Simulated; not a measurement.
## Single-point calculation of Cu (part 2 of 2)

Cu (slab, 16 atoms in the cell); DFT PBE+D3(BJ), scalar-relativistic, plane waves, PAW, no spin polarisation; cutoff 420 eV, 4×4×1 k-mesh, Gaussian smearing of 0.1 eV. The structure derives from an entry of the Crystallography Open Database. It belongs to a series of runs on one base structure; here: the slab at its places in the relaxed adsorbed structure.

Geometry of the input (Å; fractional positions):
```
5.0394  0.0000  0.0000
0.0000  5.0394  0.0000
0.0000  0.0000  24.7827
Cu 0.2500  0.2500  0.3228
Cu 0.2500  0.7500  0.3228
Cu 0.7500  0.2500  0.3228
Cu 0.7500  0.7500  0.3228
Cu 0.5000  0.5000  0.3947
Cu 0.5000  0.0000  0.3947
Cu 0.0000  0.5000  0.3947
Cu 0.0000  0.0000  0.3947
Cu 0.7501  0.7500  0.4680
Cu 0.7501  0.2499  0.4682
Cu 0.2500  0.7500  0.4681
Cu 0.2500  0.2499  0.4680
Cu -0.0002  0.0002  0.5397
Cu 0.0006  0.5005  0.5390
Cu 0.4994  -0.0007  0.5390
Cu 0.5004  0.4996  0.5396
```

## Output, continued
```
  k-point 1: bands = ["-110.7821", "-110.7766", "-110.7745", "-110.7706", "-110.7699", "-110.7678", "-110.7654", "-110.7619", "-110.3098", "-110.3082", "-110.2958", "-110.2943", "-110.2936", "-110.2904", "-110.2887", "-110.2848", "-68.1960", "-68.1926", "-68.1897", "-68.1896", "-68.1886", "-68.1821", "-68.1677", "-68.1613", "-68.1578", "-68.1414", "-68.1357", "-68.1318", "-68.1313", "-68.1276", "-68.1245", "-68.1239", "-68.1229", "-68.1189", "-68.1176", "-68.1168", "-68.1162", "-68.1117", "-68.1075", "-68.1066",
      "-67.7310", "-67.7272", "-67.7225", "-67.7183", "-67.7172", "-67.7144", "-67.7096", "-67.7041", "-67.6745", "-67.6697", "-67.6645", "-67.6631", "-67.6616", "-67.6610", "-67.6600", "-67.6581", "-67.6527", "-67.6493", "-67.6483", "-67.6465", "-67.6463", "-67.6426", "-67.6411", "-67.6379", "-6.7630", "-5.1011", "-4.1807", "-3.3455", "-3.1573", "-2.9715", "-2.9574", "-2.8223", "-2.7966", "-2.7837", "-2.6055", "-2.4077", "-2.3932", "-2.3872", "-2.3748", "-2.3506",
      "-2.1926", "-2.0098", "-1.9905", "-1.9302", "-1.7401", "-1.7285", "-1.7260", "-1.5939", "-1.5888", "-1.3871", "-1.3268", "-1.2806", "-1.2524", "-1.2522", "-1.1545", "-1.1523", "-1.1275", "-1.0884", "-1.0326", "-0.9735", "-0.9702", "-0.9670", "-0.9614", "-0.9540", "-0.9078", "-0.8201", "-0.8179", "-0.8121", "-0.8078", "-0.5757", "-0.5420", "-0.4677", "-0.4492", "-0.4432", "-0.4249", "-0.3911", "-0.3159", "-0.2060", "-0.2031", "-0.2004",
      "-0.1834", "-0.1512", "-0.1509", "-0.1473", "-0.1091", "-0.0939", "0.0418", "0.0672", "0.0698", "0.1607", "0.1651", "0.1790", "0.1809", "0.2028", "0.2541", "0.2667", "0.2779", "0.2823", "0.2849", "0.2988", "0.3040", "0.3218", "0.3244", "0.3638", "0.3986", "0.4120", "0.4851", "0.5984", "0.6067", "1.8012", "1.9817", "1.9867", "1.9868", "2.4942", "2.4991", "3.6847", "3.7002", "3.7003", "3.9990", "5.5604",
      "5.5608", "5.5690", "5.6330", "5.6435", "6.2051", "6.5901", "6.6560", "7.4101", "7.7128", "8.0050", "8.0132", "8.0210", "8.2823", "8.3006", "8.7288", "9.3100", "9.4591", "9.6619", "10.0018", "10.3988", "10.7343", "10.7489", "10.7631"]
  k-point 2: bands = ["-110.7796", "-110.7792", "-110.7728", "-110.7724", "-110.7687", "-110.7686", "-110.7640", "-110.7637", "-110.3088", "-110.3087", "-110.2957", "-110.2942", "-110.2923", "-110.2923", "-110.2867", "-110.2867", "-68.1929", "-68.1924", "-68.1865", "-68.1863", "-68.1686", "-68.1684", "-68.1655", "-68.1654", "-68.1480", "-68.1477", "-68.1400", "-68.1399", "-68.1340", "-68.1339", "-68.1301", "-68.1297", "-68.1238", "-68.1234", "-68.1224", "-68.1222", "-68.1128", "-68.1126", "-68.1068", "-68.1066",
      "-67.7293", "-67.7289", "-67.7164", "-67.7163", "-67.7028", "-67.7026", "-67.6901", "-67.6886", "-67.6864", "-67.6864", "-67.6812", "-67.6811", "-67.6631", "-67.6623", "-67.6607", "-67.6605", "-67.6510", "-67.6510", "-67.6483", "-67.6468", "-67.6444", "-67.6444", "-67.6395", "-67.6395", "-5.6828", "-5.6813", "-4.1961", "-4.1949", "-2.6772", "-2.6758", "-2.6124", "-2.6108", "-2.6103", "-2.6100", "-2.4004", "-2.3993", "-2.3968", "-2.3961", "-2.3772", "-2.3770",
      "-2.1160", "-2.1149", "-1.8764", "-1.8755", "-1.8563", "-1.8562", "-1.5762", "-1.5754", "-1.5019", "-1.4990", "-1.4809", "-1.4807", "-1.3732", "-1.3728", "-1.2225", "-1.2224", "-1.0559", "-1.0544", "-1.0475", "-1.0466", "-0.9679", "-0.9672", "-0.9284", "-0.9274", "-0.9080", "-0.9069", "-0.7875", "-0.7872", "-0.6556", "-0.6533", "-0.5711", "-0.5695", "-0.4652", "-0.4646", "-0.4595", "-0.4589", "-0.4412", "-0.4408", "-0.4011", "-0.3958",
      "-0.3870", "-0.3870", "-0.2654", "-0.2646", "-0.1275", "-0.1269", "-0.0958", "-0.0957", "-0.0951", "-0.0949", "-0.0610", "-0.0603", "0.1549", "0.1560", "0.1966", "0.1969", "0.1998", "0.2004", "0.2179", "0.2182", "0.3890", "0.3893", "0.4015", "0.4021", "0.4043", "0.4045", "0.4242", "0.4244", "0.8447", "0.8455", "2.7010", "2.7013", "2.7034", "2.7036", "3.1776", "3.1799", "3.9256", "3.9277", "3.9306", "3.9325",
      "5.2690", "5.2712", "6.4633", "6.4638", "6.4741", "6.4765", "7.6321", "7.6323", "7.7943", "7.7945", "8.5252", "8.5273", "8.5549", "8.5552", "9.1005", "9.1007", "9.1749", "9.1756", "9.1920", "9.1939", "10.2484", "10.2539", "10.4417"]
  k-point 9: bands = ["-110.7767", "-110.7759", "-110.7758", "-110.7757", "-110.7672", "-110.7671", "-110.7655", "-110.7650", "-110.3083", "-110.3080", "-110.2963", "-110.2947", "-110.2896", "-110.2896", "-110.2895", "-110.2895", "-68.1666", "-68.1664", "-68.1658", "-68.1655", "-68.1628", "-68.1626", "-68.1615", "-68.1612", "-68.1558", "-68.1557", "-68.1554", "-68.1551", "-68.1356", "-68.1353", "-68.1346", "-68.1344", "-68.1343", "-68.1341", "-68.1340", "-68.1338", "-68.1132", "-68.1131", "-68.1119", "-68.1116",
      "-67.7025", "-67.7023", "-67.7020", "-67.7019", "-67.6907", "-67.6906", "-67.6891", "-67.6890", "-67.6840", "-67.6840", "-67.6840", "-67.6839", "-67.6836", "-67.6836", "-67.6835", "-67.6835", "-67.6602", "-67.6600", "-67.6488", "-67.6472", "-67.6421", "-67.6420", "-67.6418", "-67.6418", "-4.3953", "-4.3947", "-4.3895", "-4.3883", "-3.1231", "-3.1215", "-3.1171", "-3.1158", "-2.1197", "-2.1175", "-2.1100", "-2.1077", "-2.1043", "-2.1042", "-2.1028", "-2.1021",
      "-1.8418", "-1.8411", "-1.8397", "-1.8389", "-1.6879", "-1.6864", "-1.6842", "-1.6829", "-1.6393", "-1.6389", "-1.6389", "-1.6384", "-1.4868", "-1.4843", "-1.4770", "-1.4746", "-1.1933", "-1.1914", "-1.1877", "-1.1871", "-1.0503", "-1.0491", "-1.0401", "-1.0390", "-0.5915", "-0.5914", "-0.5910", "-0.5892", "-0.5584", "-0.5567", "-0.5343", "-0.5342", "-0.5341", "-0.5341", "-0.5329", "-0.5326", "-0.4352", "-0.4336", "-0.4332", "-0.4313",
      "-0.4042", "-0.4036", "-0.4020", "-0.4018", "-0.3810", "-0.3800", "-0.3726", "-0.3715", "-0.1798", "-0.1792", "-0.1766", "-0.1755", "-0.1607", "-0.1606", "-0.1562", "-0.1556", "0.0682", "0.0697", "0.0750", "0.0763", "0.0997", "0.0999", "0.1043", "0.1049", "0.3860", "0.3862", "0.3922", "0.3925", "0.7651", "0.7656", "0.7684", "0.7686", "2.2503", "2.2527", "2.2539", "2.2558", "4.7361", "4.7375", "4.7403", "4.7429",
      "6.9857", "6.9888", "7.0053", "7.0058", "8.9917", "8.9937", "9.0004", "9.0015", "9.0718", "9.0719", "9.0735", "9.0738", "9.2995", "9.2996", "9.2999", "9.3000", "10.0696", "10.0697", "10.0712", "10.0714", "10.4469", "10.4472", "10.4477"]
```

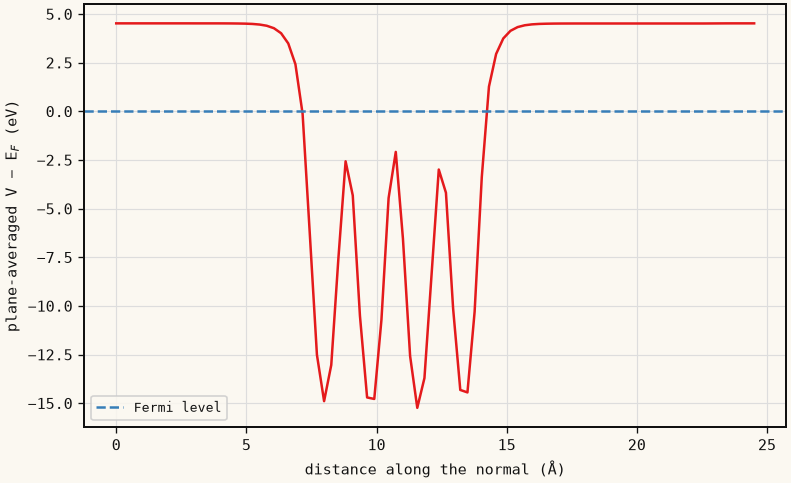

**Figure 1.** Plane average of the electrostatic potential energy of an electron across the cell, from the Fermi level. The vacuum level lies 4.51 eV above the Fermi level.

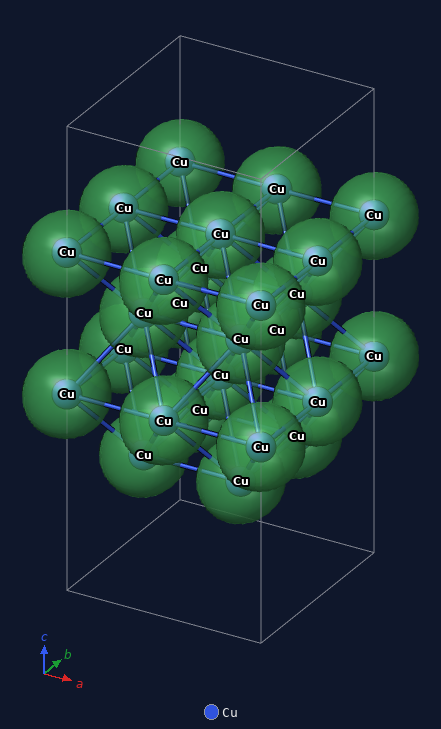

**Figure 2.** Isosurface of the valence pseudo-density at 0.4 e/Å³ (green), seen at an oblique angle. Sticks mark near contacts. At this value the density breaks into separate islands; it holds about 90 % of the electrons treated as valence (semicore included). It is pinched off along the Cu–Cu (2.50 Å) and Cu–Cu (2.54 Å) contacts. On the grid the lowest density along these lines, outside the cores, is 0.3 e/Å³ (Cu–Cu, 2.50 Å) and 0.28 e/Å³ (Cu–Cu, 2.54 Å). The plotted fields are those of the smooth pseudo-waves, so they aren't physical inside the PAW spheres.

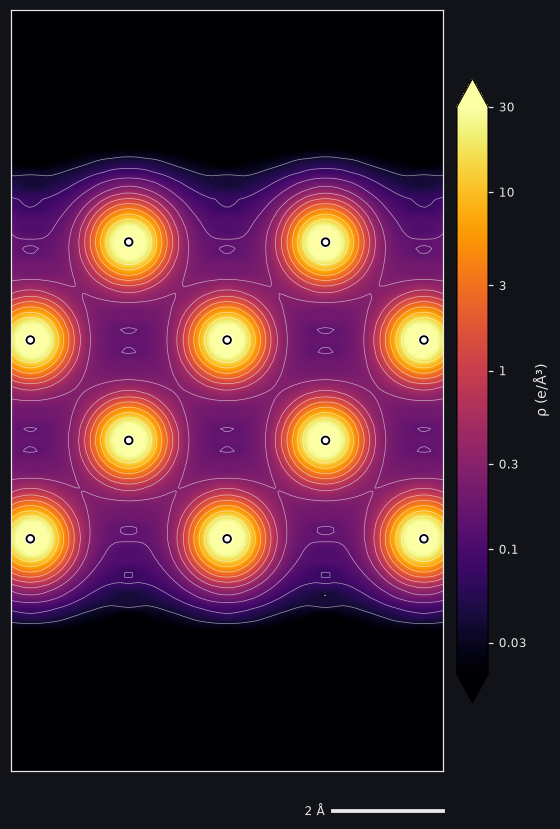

**Figure 3.** Valence charge density (pseudo) on the (11̄0) plane of the calculation cell, a cut from vacuum to vacuum. Circles mark the nuclei in the plane (Cu). Atoms in the plane: Cu. Cu–Cu (2.52 Å): ρ is about 0.29 e/Å³ halfway. Cu–Cu (2.54 Å): the density is about 0.28 e/Å³ at the midpoint. The density dies away to nearly zero in the vacuum.

## Summary

```csv
quantity,value
outcome,converged
electrons treated,304
free energy,−106004.4527 eV
"work function, top face",4.51 eV
"work function, bottom face",4.52 eV
Fermi energy,1.913 eV
gap on the k-point mesh,none (metallic)
work function (upper face),4.51 eV
largest force (length of the vector),0.069 eV/Å
hardware,"4 threads of Intel Xeon (Granite Rapids), 32 GiB of memory available, shared host"
wall time,18 s (CPU time 70 s)
peak memory,2.5 GiB
```
